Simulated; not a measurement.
System: SnS₂, space group P-3m1 (No. 164).

Input file:
```
crystal:
  lattice:
    - [3.639, 0.0, 0.0]
    - [-1.8195, 3.1514664444, 0.0]
    - [0.0, 0.0, 5.868]
  atoms:
    - { symbol: Sn, position: [0.0, 0.0, 0.0] }
    - { symbol: S, position: [0.6666666667, 0.3333333333, 0.75] }
    - { symbol: S, position: [0.3333333333, 0.6666666667, 0.25] }
hamiltonian:
  xc: pbe
  pseudopotentials: { kind: paw }
kpoints:
  mp_grid: { grid: [6, 6, 4] }
scf:
  occupations: { method: fixed }
output:
  forces: true
  stress: true
elastic:
  mode: relaxed_ion
  stencil: two_point
```

Command:
```bash
dft run input.yaml --threads 2 --pin off --max-ram 5632MiB --backend cpu --events-out ev --progress --plain --runs-dir out
```

Calculation: plane-wave DFT, no spin polarisation; elastic constants in Voigt order on the axes of the given cell. Level: PBE.

k mesh 6×6×4; occupations fixed; potentials built-in PAW; wave cutoff 420 eV; density cutoff 1680 eV; program settings xc grid level 2, xc grid task forces.

What does the calculation give for the Young's modulus as a surface whose radius and colour give its value in each direction?

Over all directions E runs from 27 to 121 GPa, a ratio of 4.6, a strong anisotropy. E is 121 GPa along x, 121 GPa along y and 32 GPa along z, and 33 GPa along the body diagonal x + y + z. The Hill averages are K = 42 GPa and G = 23 GPa; K/G = 1.84.

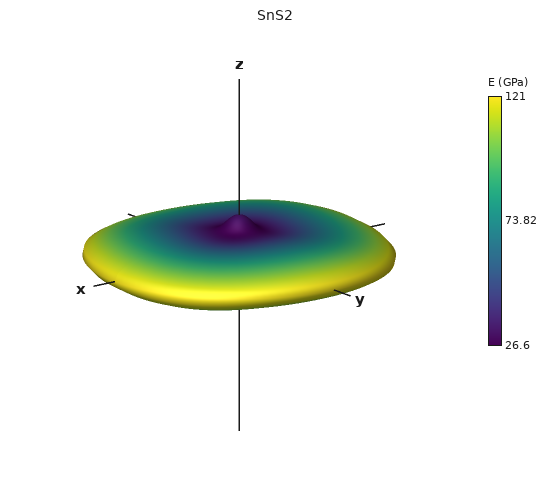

Note: cell stressed by over 3 GPa.

Run time: the PBE elastic-constant run behind this (3 atoms in its input) needed 99 s of wall time on 2 threads of Intel Xeon at 2.5 GHz (Skylake/Cascade Lake), with a peak memory of 0.41 GiB. The host was shared, so the time is rough. The program was a development build.
